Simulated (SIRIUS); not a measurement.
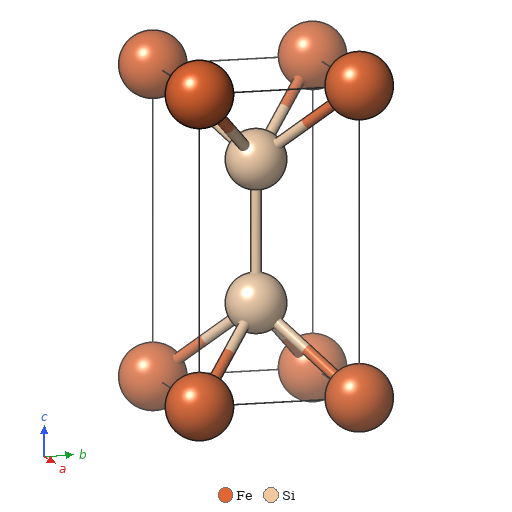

System: FeSi₂, space group P4/mmm (No. 123). The picture shows the conventional cell.

Starting cell:
```
CELL_PARAMETERS angstrom
2.68400 0.00000 0.00000
0.00000 2.68400 0.00000
0.00000 0.00000 5.12800
ATOMIC_POSITIONS crystal
Fe 0.00000 0.00000 0.00000
Si 0.50000 0.50000 0.73000
Si 0.50000 0.50000 0.27000
```

Method: all-electron LAPW DFT, collinear spins; energies at scaled volumes of the given cell, shape and fractions fixed, counted from the fit's minimum, third-order Birch-Murnaghan fit (SIRIUS 7.12.0). Level: PBEsol, collinear spin.

- k mesh: 10×10×5
- occupations: Fermi–Dirac
- smearing width: 0.05 eV
- potentials: all electron FP LAPW
- program settings: basis apw+lo standard, gk cutoff 4.04 1/bohr, pw cutoff 21 1/bohr

What does the calculation give for the energy against volume? The volume takes the values 11.57, 11.82, 12.07, 12.31, 12.56, 12.81, 13.05 Å³/atom.

A third-order Birch–Murnaghan fit gives V0 = 12.21 Å³/atom, B0 = 204 GPa and B′ = 4.5. The energy is 23.44 meV/atom at volume 11.57 Å³/atom and 32.44 meV/atom at 13.05 Å³/atom; the lowest computed point is at volume 12.31 Å³/atom (0.51 meV/atom).

```
volume (Å³/atom)  energy (meV/atom)
           11.57              23.44
           11.82               8.50
           12.07               1.15
           12.31               0.51
           12.56               5.94
           12.81              16.76
           13.05              32.44
```

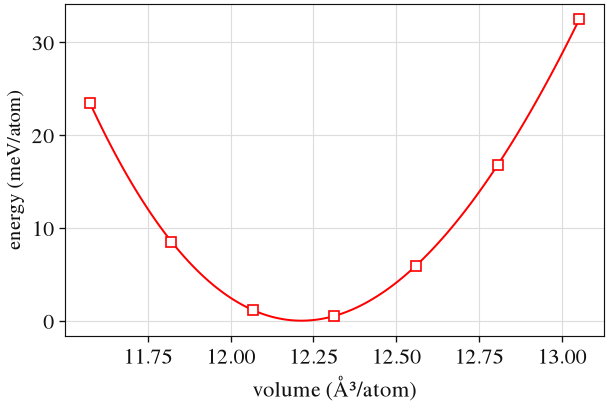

Caveats: shape and atomic fractions are frozen while scaling, which makes layered, chain and framework solids too stiff.

Timing: the PBEsol equation of state behind this (3 atoms in its input) took 15 min (wall time) on 2 threads of Intel Xeon Platinum 8488C (Sapphire Rapids). The host was shared with other jobs.
